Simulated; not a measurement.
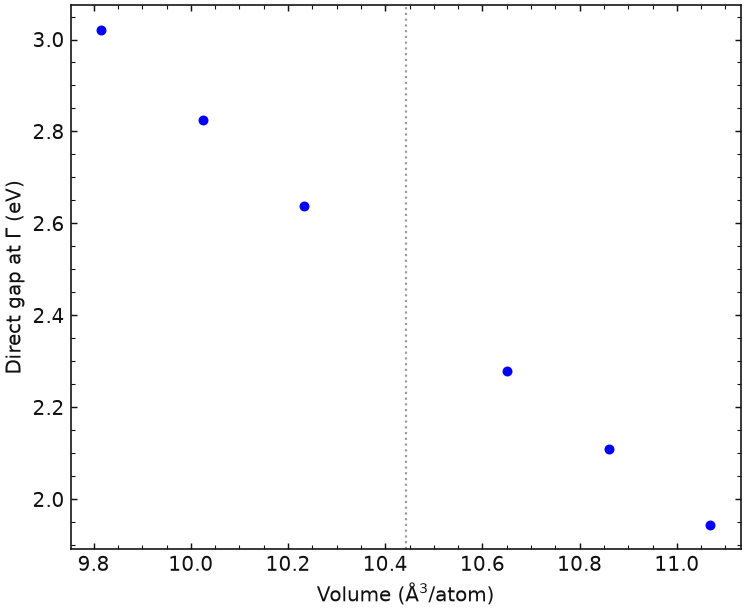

Direct gap at Γ. One run is left out (dotted line).

System: Ga₂O₃, space group C2/m (No. 12), 10 atoms in the primitive cell. The cell is scaled at fixed shape and fractional positions. At 10.44 Å³/atom, a = 6.29 Å, b = 6.29 Å, c = 5.80 Å, α = 103.41°, β = 103.41°, γ = 27.93°. PBE, built-in PAW, no spin polarisation, no spin-orbit coupling, 9×9×5 k mesh, 420 eV cutoff, Fermi-Dirac smearing of 0.05 eV.

| volume | Γ (eV) |
| --- | --- |
| 9.82 Å³/atom | 3.02 |
| 10.02 Å³/atom | 2.83 |
| 10.23 Å³/atom | 2.64 |
| 10.65 Å³/atom | 2.28 |
| 10.86 Å³/atom | 2.11 |
| 11.07 Å³/atom | 1.95 |

> Estimate the values at 10.44 Å³/atom.

A fit through the other points against the logarithm of the volume gives 2.46 eV at Γ (a straight line). The run itself gives 2.46 eV, within 0.01 eV of the estimate.

LDA, GGA and most meta-GGA functionals understate gaps.

Timing: 7 timed runs behind this (inputs of 10 atoms) took 22 to 35 s of wall time each (median 32 s), on 2 to 4 threads of Arm Neoverse N1 or Arm Neoverse V1. The hosts were shared with other jobs. The program was a development build.
